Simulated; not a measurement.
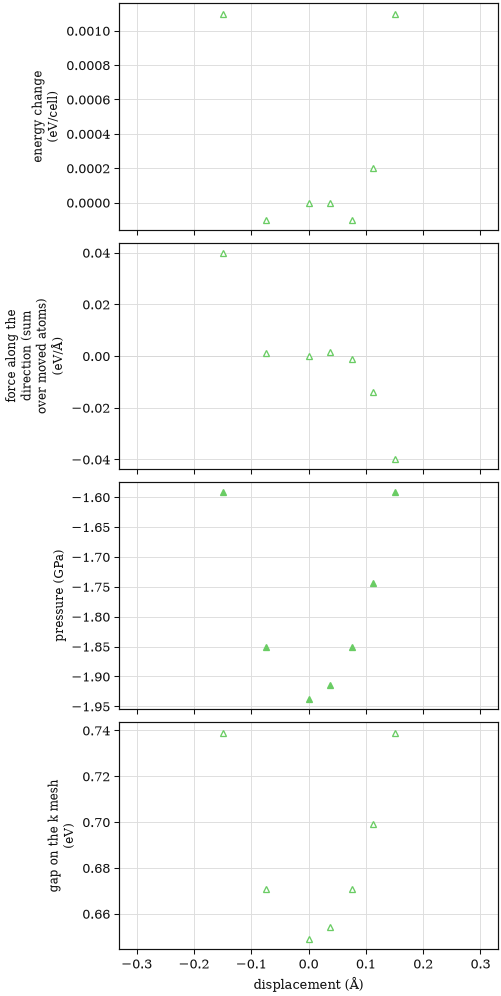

The figure shows the energy change, force along the direction (sum over moved atoms), pressure and gap on the k mesh against displacement for SnSe, space group Fm-3m (No. 225).

Starting cell:
```yaml
crystal:
  lattice:
    - [0.00000, 3.01000, 3.01000]
    - [3.01000, 0.00000, 3.01000]
    - [3.01000, 3.01000, 0.00000]
  atoms:
    - { symbol: Sn, position: [0.00000, 0.00000, 0.00000] }
    - { symbol: Se, position: [0.50000, 0.50000, 0.50000] }
```

Method: all atoms of one element of a crystal moved along a line, all else fixed, by plane-wave density functional theory with PAW datasets, free energies less that of the undisturbed cell, pressure positive in compression; scalar-relativistic. Level: PBEsol, no spin polarisation.

```
       setting                               value
   wave cutoff                              420 eV
        k mesh                               8×8×8
   occupations                            Gaussian
smearing width                             0.05 eV
       k shift              (0, 0, 0) (mesh steps)
         start                            as given
 moved element                                  Se
     direction  (0, 0, -1) (Cartesian unit vector)
```

The points at displacement −0.225, −0.075, 0.15 and 0.3 follow from computed ones by symmetry.

The points at displacement −0.3000 Å, −0.2250 Å, 0.1875 Å, 0.2250 Å, 0.2625 Å and 0.3000 Å are left out of the plot. What values does the calculation give there?

| displacement (Å) | energy change (eV/cell) | force along the direction (sum over moved atoms) (eV/Å) | pressure (GPa) | gap on the k mesh (eV) |
| --- | --- | --- | --- | --- |
| −0.3000 | 0.0256 | 0.3481 | −0.502 | 0.886 |
| −0.2250 | 0.0076 | 0.1472 | −1.150 | 0.826 |
| 0.1875 | 0.0034 | −0.0833 | −1.395 | 0.786 |
| 0.2250 | 0.0076 | −0.1472 | −1.150 | 0.826 |
| 0.2625 | 0.0147 | −0.2346 | −0.853 | 0.872 |
| 0.3000 | 0.0256 | −0.3481 | −0.502 | 0.886 |

Limits of the calculation: reference crystal is not relaxed.

Time and hardware: 9 of the runs behind this (PBEsol single point; inputs of 2 atoms) needed 1.7 to 4.9 s of wall time each (median 4.6 s), on one thread (processor not recorded). The program was a development build.
